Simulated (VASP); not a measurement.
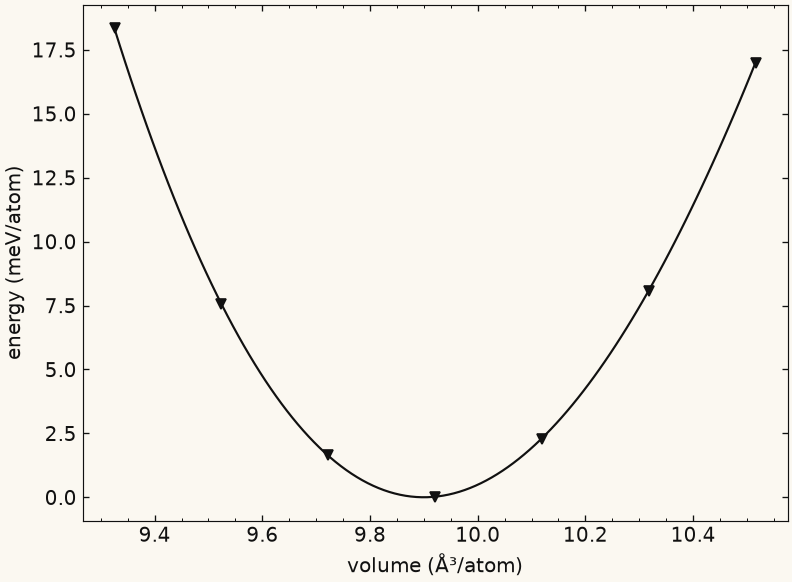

The picture above shows the energy against volume for MgZnO₂, space group R-3m (No. 166).

Structure:
```
Zn Mg O
1.0
     1.52181    0.87862    4.94647
    -1.52181    0.87862    4.94647
     0.00000   -1.75724    4.94647
Zn Mg O
1 1 2
Direct
  0.50000 0.50000 0.50000
  0.00000 0.00000 0.00000
  0.74709 0.74709 0.74709
  0.25291 0.25291 0.25291
```

Calculation (VASP 6.6.1): plane-wave DFT, no spin polarisation; energies at scaled volumes of the given cell, shape and fractions fixed, counted from the fit's minimum, third-order Birch-Murnaghan fit. Level: PBE.

- k mesh: 10×10×10
- occupations: Fermi–Dirac
- smearing width: 0.05 eV
- potentials: VASP PAW PBE potentials, recommended
- wave cutoff: 520 eV

From this curve and the settings, what does the calculation give for the pressure at the same points?

The pressure falls from 10.58 GPa at volume 9.33 Å³/atom to −8.56 GPa at 10.52 Å³/atom, and changes sign near 9.89 Å³/atom.

| volume (Å³/atom) | pressure (GPa) |
| --- | --- |
| 9.33 | 10.58 |
| 9.52 | 6.47 |
| 9.72 | 2.79 |
| 9.92 | −0.52 |
| 10.12 | −3.49 |
| 10.32 | −6.16 |
| 10.52 | −8.56 |

Keep in mind: the atomic fractions, and in a volume scan the shape, are frozen while scaling, which makes layered, chain and framework solids too stiff.

Wall-clock times with 4 atoms in the input: PBE equation of state (7 runs), 4.9 to 42 min each; PBE single point, 6.3 min. They ran on one MPI rank of AMD EPYC 7R43 (Zen 3). Launch command: `mpirun -np 1 vasp_std > vasp.out`. This isn't a like-for-like benchmark. The hosts were shared, so the times are rough.
